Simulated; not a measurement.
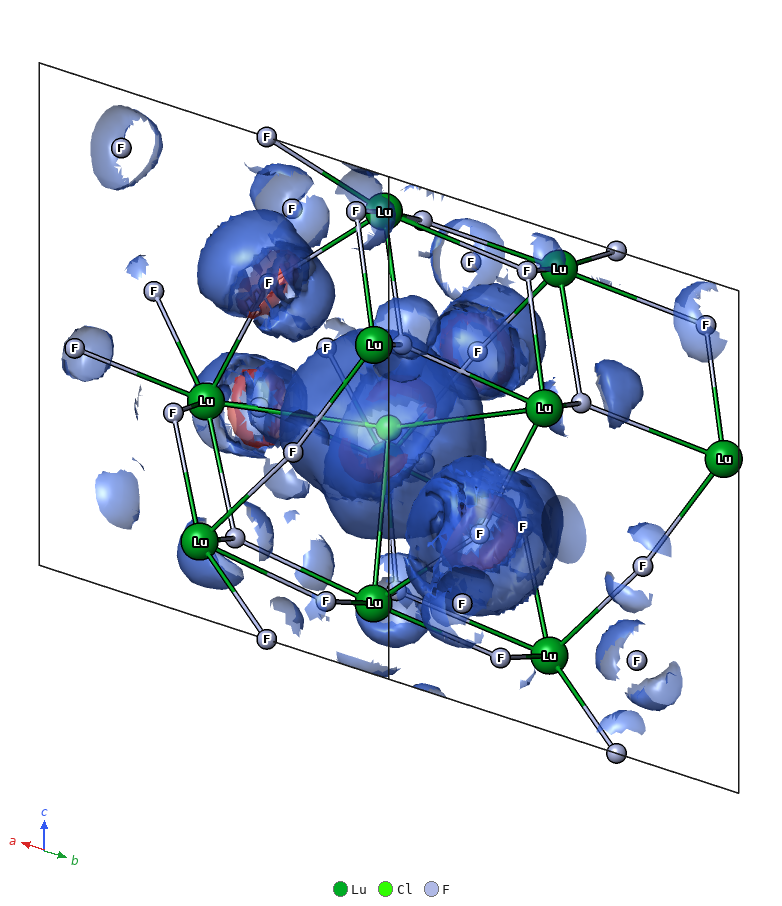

Figure 1: Cl on a fluorine site in LuF3 (32-site supercell, charge +1 at the neutral defect's positions). Change of density from the neutral defect, for each electron removed, positive where density is lost: blue surfaces at +0.005 and red ones at −0.005 1/Å³, in the supercell (defect at the centre) seen along [110] (the regions close to the nuclei are left out). Cores are masked to 1.0 Å (Lu), 0.7 Å (Cl) and 0.6 Å (F).

Host space group P-3m1; k mesh 2×2×2, Gaussian smearing of 0.05 eV; spin-polarised; the charge is compensated by a uniform background, with no correction for the cell's size. The whole host distorts in the relaxation (its database cell isn't a minimum at this level), so more than the defect changes. The Cl atom has relaxed 1.1 Å away from where it was put; distances are from its end position. The host cell comes from a database of computed structures, not from a measurement. Periodic copies of the defect are only 7.6 Å apart, so its states may overlap. The defect started at one place with small seeded moments; other sites and spin states weren't tried.

These are results of DFT PBE, scalar-relativistic, plane waves, PAW, not measurements.

Core electrons are frozen (PAW), so the fields are smoothed inside the atomic spheres.

Where does the charge come from or go?

Answer. The map is the change of the whole density, so it holds the host's screening as well as the carrier: about 35 % of it stands above the even share that like atoms far from the site hold, and about 60 % lies on the twelve atoms within 3.0 Å of the site, out of 32. The largest shares are on the Cl atom at the site (20 %), one F atom 2.8 Å from the site (10 %) and one F atom 2.9 Å from the site (under 10 %). Shares are sums over atomic cells sized by the Bader volumes. The moment goes from 0.0 to 1.0 μB. The moment changes by about one μB, so the electron removed is of one spin; this alone doesn't say whether it belongs to the defect or to a host band.

Run times: 4 timed runs behind this (inputs of 32 atoms) took 21 s to 5.9 min of wall time each, on 4 threads of Arm Neoverse V1. Launch command: `dft run input.yaml --threads 4 --pin off --max-ram 10240MiB --backend cpu --events-out ev --progress --plain --runs-dir out`. The machines were shared with other jobs. The program was a development build.
